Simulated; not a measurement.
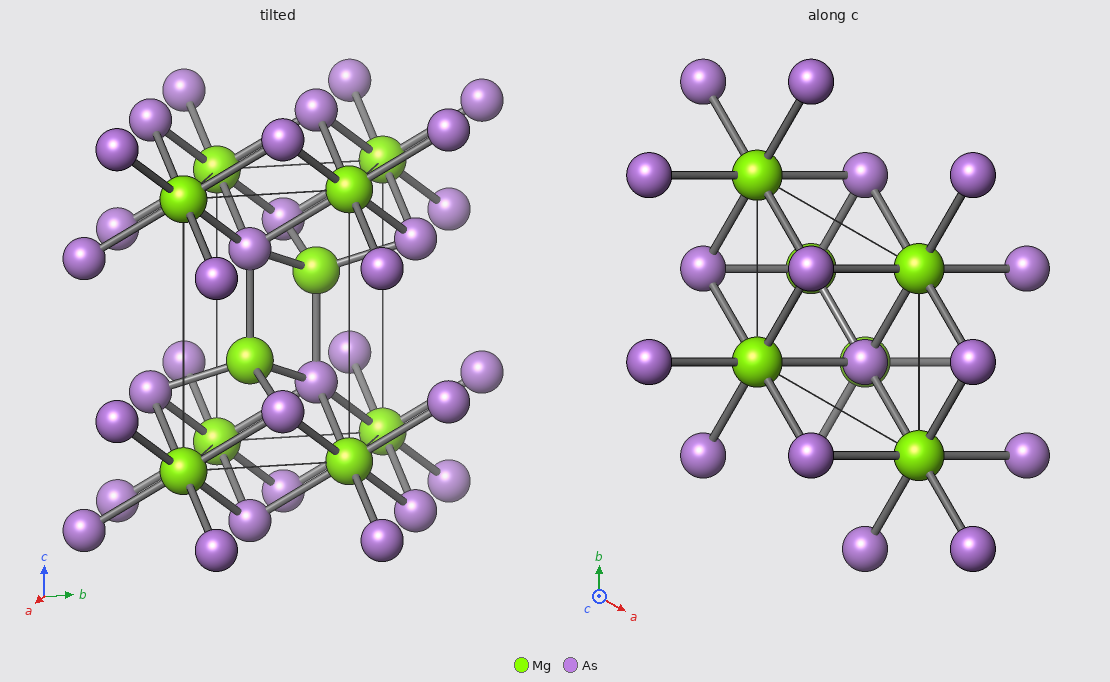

Drawn in the ball-and-stick manner and seen slightly off an axis and along the c axis. The lines enclose the conventional unit cell; boundary atoms appear with their images. Some neighbours outside the box are added. Cell: a = 4.30 Å, b = 4.30 Å, c = 6.77 Å, α = 90.00°, β = 90.00°, γ = 120.00°.

Origin of the cell: a structure as deposited in the Crystallography Open Database. Earlier steps of the study may have refined or changed the cell and positions. It was run through an electronic-structure code as a DFT input.

Question: Describe the crystal.

Answer: The structure is one of Mg₃As₂. Space group P-3m1 (No. 164), lattice primitive hexagonal. The cell holds 5 atoms (3 Mg, 2 As), Z = 1. Each As atom has seven Mg at about 2.6 to 2.9 Å around it. Mg takes two kinds of site: 1a with six As in an octahedral arrangement at about 2.9 Å; 2d with four As in a tetrahedral arrangement at about 2.6 to 2.8 Å. The bonds build a three-dimensional framework.

Computational set-up: DFT LDA, scalar-relativistic, plane waves, PAW, 420 eV cutoff, a 9×9×4 mesh of k-points, Gaussian smearing of 0.02 eV, no spin polarisation.

Question: What does the calculation say: metal or gapped?

Answer: A semiconductor at this level, with a gap of 0.70 eV, direct.

Question: Predict the Bader charges.

Answer: Mg +1.48 to +1.53 e; As -2.25 e.

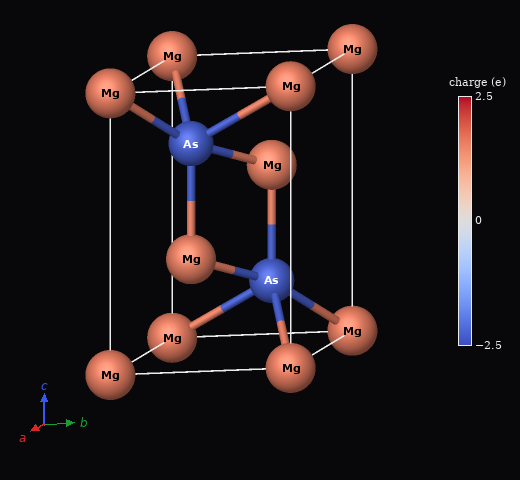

The atoms coloured by those charges. The run's cell of 5 atoms is drawn.

Question: Can this geometry be taken as optimised?

Answer: No. The largest force is 0.08 eV/Å, on As. The pressure is -3.4 GPa, so the cell would contract.

Time and hardware: the LDA single point behind this (5 atoms in its input) took 72 s (wall time) on one thread of Arm Neoverse V1. The command was `dft run input.yaml --threads 1 --pin off --max-ram 2560MiB --backend cpu --events-out ev --progress --plain --runs-dir out`. The host was shared, so the time is rough. The program was a development build.
